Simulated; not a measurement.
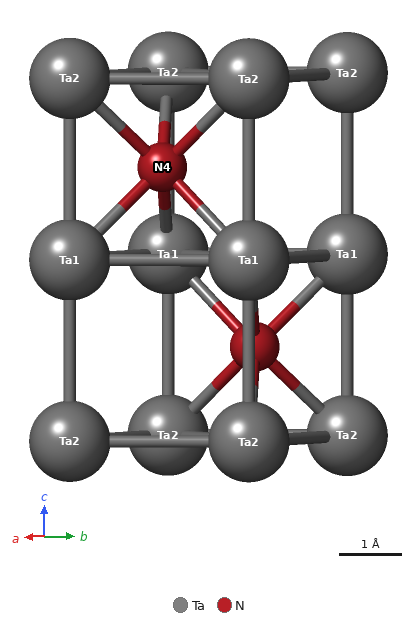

**Figure 1.** The structure of run 1 (ball-and-stick view of the cell of the calculation, seen at an oblique angle; atoms are numbered from 1 in the order of the input). An atom can appear more than once, as a periodic image. Near neighbours in the periodic cell (some may lie outside the picture): Ta has 6 N at 2.24 Å and 8 Ta at 2.92 to 2.96 Å; N has 6 Ta at 2.24 Å.

**Two runs on TaN**

System: TaN (P6₃/mmc, 4 atoms in the cell).
Method of run 1: Kohn-Sham DFT of a periodic cell, PBEsol with D4, built-in PAW, no spin polarisation.

The structure derives from a Materials Project entry. Text and figures count atoms from 1; the logs count them from 0 in places.

## Input, run 1
```yaml
crystal:
  lattice:
    - [2.9217699809, 0.0, 0.0]
    - [-1.4608849905, 2.5303270275, 0.0]
    - [0.0, 0.0, 5.916515]
  atoms:
    - { symbol: Ta, position: [0.0, 0.0, 0.5] }
    - { symbol: Ta, position: [0.0, 0.0, 0.0] }
    - { symbol: "N", position: [0.3333333333, 0.6666666667, 0.25] }
    - { symbol: "N", position: [0.6666666667, 0.3333333333, 0.75] }
hamiltonian:
  xc: pbesol
  pseudopotentials: { kind: paw }
  dispersion: d4
kpoints:
  mp_grid: { grid: [10, 10, 5] }
scf:
  occupations: { method: fermi_dirac, width: 0.05 }
output:
  forces: true
  stress: true
  eigenvalues: true
relax:
  f_tol: 0.01
  max_steps: 40
  cell: { stress_tol: 0.05 }
```

Command:
```bash
dft run input.yaml --threads 2 --pin off --max-ram 5632MiB --backend cpu --events-out ev --progress --plain --runs-dir out
```

Hardware: 2 threads of Arm Neoverse V1, 24 GiB of memory available, shared host.

## Output, shortened to warnings, some set-up lines, iterations and results (run 1)
```
Basis set: ecut = 420 eV, 847 PW (Γ), exchange–correlation on 40×40×80 points (8 copies of the dense FFT grid, shifted against one another)
Symmetry: 24 space group operations
k-points: 42 of 500
Initial density: superposition of atomic densities (neutral atoms: chi_scale 0, normalization atom), corrected by the library's trained network
[...]
SCF iter   1: F=—  HF=-20375.137509 eV  |F-HF|=—  |Δ(HF+E_count)|=         —  Δρ=1.74e-2  dr2=1.13e-1  ethr=1.77e-3  ⟨swp⟩=5.8  Hψ=4205  notcnv=0
SCF iter   2: F=—  HF=-20375.111233 eV  |F-HF|=—  |Δ(HF+E_count)|=   2.63e-2  Δρ=4.78e-3  dr2=7.63e-3  ethr=3.13e-4  ⟨swp⟩=2.2  Hψ=1644  notcnv=0
SCF iter   3: F=—  HF=-20375.109616 eV  |F-HF|=—  |Δ(HF+E_count)|=   1.62e-3  Δρ=2.60e-3  dr2=2.59e-3  ethr=2.12e-5  ⟨swp⟩=1.1  Hψ=942  notcnv=0
SCF iter   4: F=—  HF=-20375.108794 eV  |F-HF|=—  |Δ(HF+E_count)|=   8.22e-4  Δρ=3.70e-4  dr2=5.85e-5  ethr=7.19e-6  ⟨swp⟩=2.2  Hψ=1369  notcnv=0
SCF iter   5: F=—  HF=-20375.108805 eV  |F-HF|=—  |Δ(HF+E_count)|=   1.10e-5  Δρ=9.86e-5  dr2=3.55e-6  ethr=1.62e-7  ⟨swp⟩=2.0  Hψ=1288  notcnv=0
[... 44 lines ...]
SCF iter   2: F=—  HF=-20375.179854 eV  |F-HF|=—  |Δ(HF+E_count)|=   3.54e-5  Δρ=6.76e-6  dr2=2.27e-8  ethr=1.32e-10  ⟨swp⟩=2.0  Hψ=1606  notcnv=0
SCF iter   3: F=—  HF=-20375.179854 eV  |F-HF|=—  |Δ(HF+E_count)|=   6.82e-9  Δρ=1.25e-6  dr2=3.23e-10  ethr=6.32e-11  ⟨swp⟩=2.0  Hψ=1349  notcnv=0
SCF iter   4: F=-20375.179854 eV  HF=-20375.179854 eV  |F-HF|=3.64e-12  |Δ(HF+E_count)|=  7.28e-11  Δρ=4.54e-7  dr2=3.97e-11  ethr=1.00e-12  ⟨swp⟩=5.4  Hψ=3600  notcnv=0
SCF 8 converged in 4 iterations: F = -20375.179854 eV  dr2 = 3.97e-11
relax step   8: F+E_penalty+E_count = -20375.17985412 eV  Δ(F+E_penalty+E_count) = +8.405e-5 eV  max|allowed force component| = 1.573e-16 eV/Å  Δτ_max = 0.0000 Å  P = -0.002 …
basis re-selected at this cell: Δ(F+E_penalty+E_count) = +8.405e-5 eV, ΔP = -0.001 GPa vs the last step (what re-selecting the basis moved, of the pressure what is left beyond the Pulay correction that the steps carried, after the strain that the cell walked since its last selection, with what the …
SCF converged after 4 iterations
Free energy (F): -20375.179854 eV
Harris-Foulkes:  -20375.179854 eV  (|F-HF|=3.64e-12)
Internal energy: -20375.169983 eV  (E = F + TS)
E sigma→0 (E₀):  -20375.174919 eV
Entropy (-TS):   -0.009871 eV (-2.468 meV/atom)
Fermi energy:    20.639622 eV
--- Per-component energies (eV) ---
  E_band       = -87.419205
  E_kinetic    = 1001.934398
  E_local      = -1170.486041  (includes V_loc(G=0)·N_el)
  E_nonlocal   = 126.490975
  E_hartree    = 394.961092
  E_xc         = -556.811545
  E_vxc        = -564.662602  (∫ρ·V_xc dr)
  E_paw        = -16791.317746  (= ΣΔE_a)
  E_vpaw       = -270.618507  (= ΣTr[D̂ρ^β])
  E_aug_tail   = 0.000390  (compensation charges beyond the density's cutoff)
  E_ewald      = -3379.693421
  E_disp       = -0.731576  (pairwise vdW)
  E_core_change = 0.483491  (= ΣΔE_core)
  E_smearing   = -0.009871  (= −TS)
  E_closure    = 0.000000  (closes the sum)
  Σ components = -20375.179854   (vs F -20375.179854, Δ=0.00e0)
--- Forces (eV/Å), atoms counted from 1 ---
  atom   1  Ta     0.00000000    -0.00000000    -0.00000000
  atom   2  Ta     0.00000000     0.00000000    -0.00000000
  atom   3  N      0.00000000    -0.00000000     0.00000000
  atom   4  N     -0.00000000     0.00000000    -0.00000000
  max |Σ_I F_I| component: 1.11e-16 eV/Å
--- Stress (GPa, compression-positive) ---
       -0.002668      -0.000000       0.000000
       -0.000000      -0.002668      -0.000000
        0.000000      -0.000000      -0.001361
  P = ⅓ Tr σ = -0.0022 GPa (-0.022 kbar)
--- Relaxed structure (6 steps of the walk, 6 accepted, 2 SCFs on fresh bases) ---
  F+E_penalty+E_count = -20375.17985412 eV   max|allowed force component| = 1.573e-16 eV/Å   (the final SCF, on the basis selected at the relaxed cell)
  cell:  # Å, volume = 42.0508 Å³
    - [2.8829789477518895, 2.8484249746188763e-11, -1.3826774257065415e-29]
    - [-1.4414894739006128, 2.4967330073146243, -1.2113812037959644e-18]
    - [-1.3313409059802766e-32, -2.832501485049392e-18, 5.8419884916758065]
  atoms:
[...]
```

The input of run 2 differs as follows (lines with − go, lines with + come):
```diff
-  dispersion: d4
+  dispersion: d3bj
+  write_density: true
+  write_potential: true
+  elf: true
+  volumetric_format: npy
```

How does run 2 compare with run 1?

The total energies belong to different models, so their difference says nothing on which is more stable or more accurate. The volume per atom goes from 10.51 to 10.38 Å³. The SCF takes 40 iterations over all geometry steps against 38.

## Output, shortened to warnings, some set-up lines, iterations and results (run 2)
```
Basis set: ecut = 420 eV, 847 PW (Γ), exchange–correlation on 40×40×80 points (8 copies of the dense FFT grid, shifted against one another)
Symmetry: 24 space group operations
k-points: 42 of 500
Initial density: superposition of atomic densities (neutral atoms: chi_scale 0, normalization atom), corrected by the library's trained network
[...]
SCF iter   1: F=—  HF=-20376.243880 eV  |F-HF|=—  |Δ(HF+E_count)|=         —  Δρ=1.74e-2  dr2=1.13e-1  ethr=1.77e-3  ⟨swp⟩=5.8  Hψ=4205  notcnv=0
SCF iter   2: F=—  HF=-20376.217604 eV  |F-HF|=—  |Δ(HF+E_count)|=   2.63e-2  Δρ=4.78e-3  dr2=7.63e-3  ethr=3.13e-4  ⟨swp⟩=2.2  Hψ=1644  notcnv=0
SCF iter   3: F=—  HF=-20376.215987 eV  |F-HF|=—  |Δ(HF+E_count)|=   1.62e-3  Δρ=2.60e-3  dr2=2.59e-3  ethr=2.12e-5  ⟨swp⟩=1.1  Hψ=942  notcnv=0
SCF iter   4: F=—  HF=-20376.215166 eV  |F-HF|=—  |Δ(HF+E_count)|=   8.22e-4  Δρ=3.70e-4  dr2=5.85e-5  ethr=7.19e-6  ⟨swp⟩=2.2  Hψ=1369  notcnv=0
SCF iter   5: F=—  HF=-20376.215177 eV  |F-HF|=—  |Δ(HF+E_count)|=   1.10e-5  Δρ=9.86e-5  dr2=3.55e-6  ethr=1.62e-7  ⟨swp⟩=2.0  Hψ=1288  notcnv=0
[... 46 lines ...]
SCF iter   3: F=—  HF=-20376.338208 eV  |F-HF|=—  |Δ(HF+E_count)|=   1.10e-8  Δρ=1.38e-6  dr2=4.19e-10  ethr=9.42e-11  ⟨swp⟩=2.0  Hψ=1358  notcnv=0
SCF iter   4: F=—  HF=-20376.338208 eV  |F-HF|=—  |Δ(HF+E_count)|=  1.16e-10  Δρ=4.23e-7  dr2=4.36e-11  ethr=1.00e-12  ⟨swp⟩=6.5  Hψ=4622  notcnv=0
SCF iter   5: F=-20376.338208 eV  HF=-20376.338208 eV  |F-HF|=3.64e-12  |Δ(HF+E_count)|=  1.46e-11  Δρ=7.52e-8  dr2=1.56e-12  ethr=1.00e-12  ⟨swp⟩=5.4  Hψ=3808  notcnv=0
SCF 8 converged in 5 iterations: F = -20376.338208 eV  dr2 = 1.56e-12
relax step   8: F+E_penalty+E_count = -20376.33820827 eV  Δ(F+E_penalty+E_count) = +6.032e-5 eV  max|allowed force component| = 2.116e-16 eV/Å  Δτ_max = 0.0000 Å  P = -0.002 …
basis re-selected at this cell: Δ(F+E_penalty+E_count) = +6.032e-5 eV, ΔP = -0.001 GPa vs the last step (what re-selecting the basis moved, of the pressure what is left beyond the Pulay correction that the steps carried, after the strain that the cell walked since its last selection, with what the …
SCF converged after 5 iterations
Free energy (F): -20376.338208 eV
Harris-Foulkes:  -20376.338208 eV  (|F-HF|=3.64e-12)
Internal energy: -20376.328406 eV  (E = F + TS)
E sigma→0 (E₀):  -20376.333307 eV
Entropy (-TS):   -0.009802 eV (-2.450 meV/atom)
Fermi energy:    20.914437 eV
--- Per-component energies (eV) ---
  E_band       = -77.894273
  E_kinetic    = 1003.898795
  E_local      = -1153.784457  (includes V_loc(G=0)·N_el)
  E_nonlocal   = 126.900771
  E_hartree    = 390.765111
  E_xc         = -557.404626
  E_vxc        = -565.433033  (∫ρ·V_xc dr)
  E_paw        = -16791.639534  (= ΣΔE_a)
  E_vpaw       = -271.006914  (= ΣTr[D̂ρ^β])
  E_aug_tail   = 0.000346  (compensation charges beyond the density's cutoff)
  E_ewald      = -3393.642010
  E_disp       = -1.906295  (pairwise vdW)
  E_core_change = 0.483491  (= ΣΔE_core)
  E_smearing   = -0.009802  (= −TS)
  E_closure    = 0.000000  (closes the sum)
  Σ components = -20376.338208   (vs F -20376.338208, Δ=0.00e0)
--- Forces (eV/Å), atoms counted from 1 ---
  atom   1  Ta    -0.00000000    -0.00000000     0.00000000
  atom   2  Ta     0.00000000    -0.00000000    -0.00000000
  atom   3  N     -0.00000000    -0.00000000     0.00000000
  atom   4  N      0.00000000     0.00000000    -0.00000000
  max |Σ_I F_I| component: 3.70e-17 eV/Å
--- Stress (GPa, compression-positive) ---
       -0.002153      -0.000000      -0.000000
        0.000000      -0.002153       0.000000
       -0.000000       0.000000      -0.001338
  P = ⅓ Tr σ = -0.0019 GPa (-0.019 kbar)
--- Relaxed structure (6 steps of the walk, 6 accepted, 2 SCFs on fresh bases) ---
  F+E_penalty+E_count = -20376.33820827 eV   max|allowed force component| = 2.116e-16 eV/Å   (the final SCF, on the basis selected at the relaxed cell)
  cell:  # Å, volume = 41.5373 Å³
    - [2.8698544737307956, 2.8354578962903794e-11, -1.789150598266609e-29]
    - [-1.4349272368899537, 2.485366879401113, -1.5675509406661455e-18]
    - [-1.649353511052489e-32, -3.665312251349144e-18, 5.823557485592557]
  atoms:
[...]
```

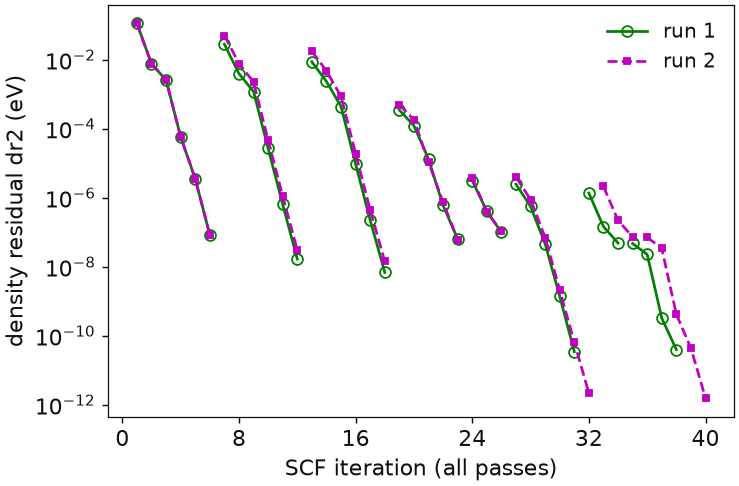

**Figure 2.** Convergence of the two runs: density residual dr2 against the SCF iteration. A break in a curve parts two SCF passes. Run 1 takes 38 iterations in all, and run 2 takes 40.

## The two runs side by side

```tsv
quantity	run 1	run 2
outcome	converged	converged
free energy per atom (eV)	−5093.7950	−5094.0846
energy per atom, smearing taken to zero (eV)	−5093.7937	−5094.0833
gap on the mesh (eV)	0.00	0.00
pressure (GPa)	0.00	0.00
volume per atom (Å³)	10.51	10.38
largest force (eV/Å)	0.000	0.000
SCF iterations	38	40
irreducible k-points	42	42
wall time (shared host)	12 s	11 s
```

For both runs: Spin–orbit coupling is left out, which matters for Ta.
